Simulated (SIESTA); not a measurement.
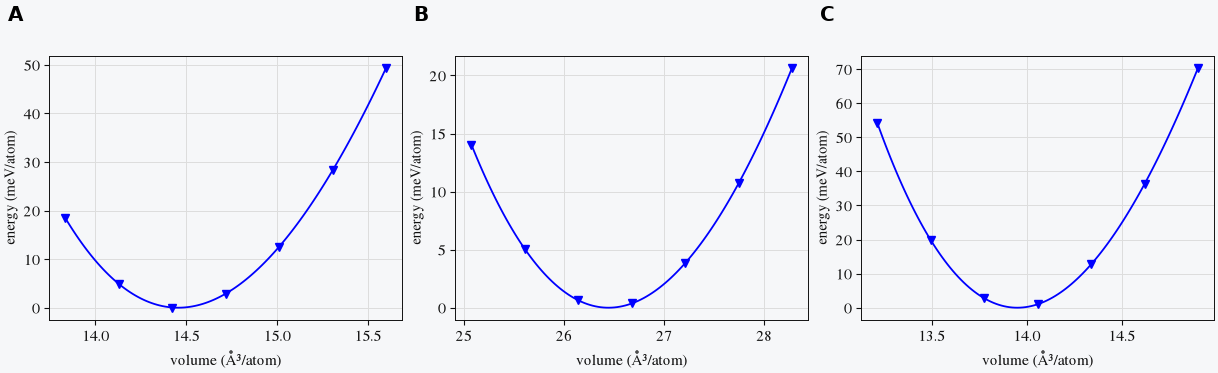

Each panel shows the energy against volume for one of these solids: Ir, Fm-3m (No. 225); RuS₂, Pa-3 (No. 205); SnSe, Pnma (No. 62).

Calculation (SIESTA 5.4.2): DFT in numerical atomic orbitals with pseudopotentials, no spin polarisation; energies at scaled volumes of the given cell, shape and fractions fixed, counted from the fit's minimum, third-order Birch-Murnaghan fit. Level: LDA.

### Match the panels to the solids.

A is RuS₂ (energy from 0.04 meV/atom to 49.45 meV/atom, V0 14.46 Å³/atom, B0 203 GPa); B is SnSe (energy from 0.36 meV/atom to 20.68 meV/atom, V0 26.44 Å³/atom, B0 58.3 GPa); C is Ir (energy from 0.97 meV/atom to 70.42 meV/atom, V0 13.95 Å³/atom, B0 400 GPa).

For Ir, limits of the calculation: mulliken charges mean little with such far-reaching orbitals; short basis over semicore shells; valence orbitals made in semicore potential.

For RuS₂, limits of the calculation: mulliken charges mean little with such far-reaching orbitals; the atomic fractions, and in a volume scan the shape, are frozen while scaling, which makes layered, chain and framework solids too stiff.

For SnSe, limits of the calculation: mulliken charges mean little with such far-reaching orbitals; the atomic fractions, and in a volume scan the shape, are frozen while scaling, which makes layered, chain and framework solids too stiff.

Timing: 3 timed runs behind this (LDA equation of state) needed 2.5 to 25 min of wall time each, on one thread of Arm Neoverse V1 or Intel Xeon 6975P-C (Granite Rapids). The hosts were shared with other jobs.
